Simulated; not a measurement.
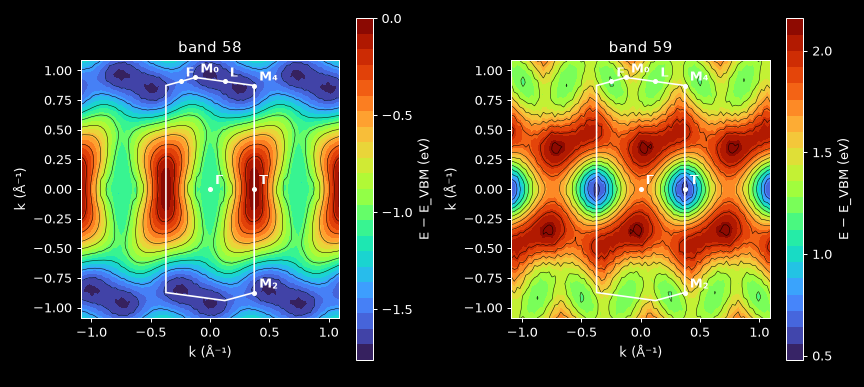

Two bands of InSe (space group R3m, No. 160) over the plane through Γ, T and L: the highest mostly filled and the lowest mostly empty one.

Theory: DFT PBE, spin-orbit coupling, plane waves, PAW; levels and slopes on a k mesh at the converged density. Non-magnetic. Mesh 12×12×12, interpolated with the band slopes. Unrelaxed database geometry (largest force 0.4 eV/Å).

> Give both levels and their distance at the named points.

```json
{"point": "Γ", "lower band (eV)": "−1.10", "upper band (eV)": "1.67", "distance (eV)": "2.77"}
{"point": "T", "lower band (eV)": "0.00", "upper band (eV)": "0.42", "distance (eV)": "0.42"}
{"point": "L", "lower band (eV)": "−1.68", "upper band (eV)": "1.19", "distance (eV)": "2.87"}
{"point": "F", "lower band (eV)": "−1.51", "upper band (eV)": "1.17", "distance (eV)": "2.67"}
```

> Where are the band edges of the whole zone?

The valence band has one maximum at T, principal masses 0.050, 1.22 and 1.22 mₑ (mean of a spin-orbit pair that splits linearly in k, by up to ±0.12 eV Å along the axes); the conduction band has one minimum at T, principal masses 0.052, 0.12 and 0.12 mₑ (mean of a spin-orbit pair that splits linearly in k, by up to ±0.10 eV Å along the axes). The gap is direct, 0.42 eV at this level of theory, which underestimates gaps and can reorder valleys that lie close.

The mesh is coarse (steps of 0.15 Å⁻¹).

Time and hardware: the run behind this (4 atoms in its input) took 15 min on one thread of Arm Neoverse V2, with a peak memory of 2.2 GiB. Launch command: `dft run input.yaml --threads 1 --pin off --max-ram 3072MiB --backend cpu --events-out ev --progress --plain --runs-dir out`. The host was shared, so the time is rough. The program was a development build.
